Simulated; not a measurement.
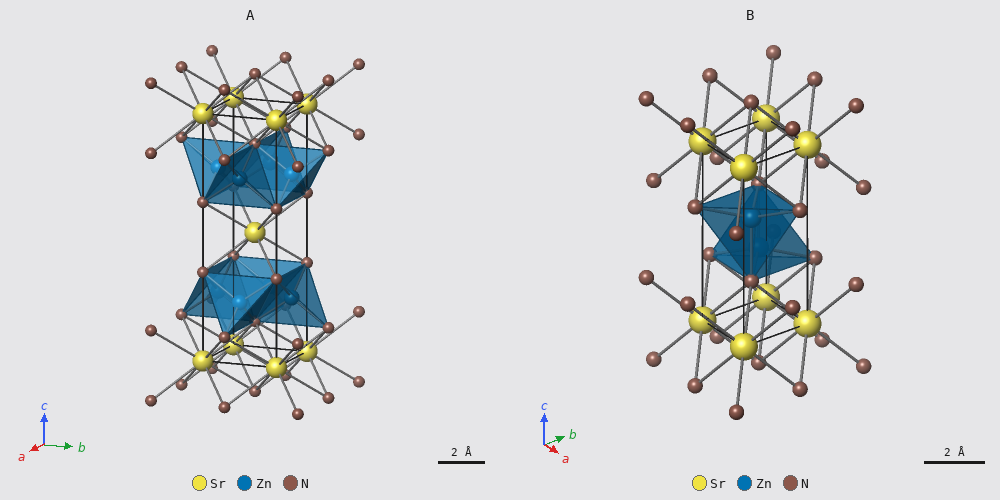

Two structures of SrZn2N2, each relaxed to rest (conventional cells in solid outline, small ones repeated, not to one scale). Method: DFT PBE, scalar-relativistic, plane waves, PAW, without spin polarisation.

> Name structures A and B.

A: ThCr₂Si₂ type, I4/mmm. B: CaAl₂Si₂ type, P-3m1.

> A or B: which is lower in energy?

B is lower, by 133 meV/atom at this level of theory (energies at zero smearing). Volumes: A 14.0, B 13.8 Å³/atom.

One or both may be structure types tried for this composition rather than known phases.

Of two timed runs behind this (PBE cell relaxation; inputs of 5 atoms), the shorter took 14 s of wall time and the longer 1.9 min, on 1 to 4 threads of Arm Neoverse V2. The hosts were shared with other jobs. The program was a development build.
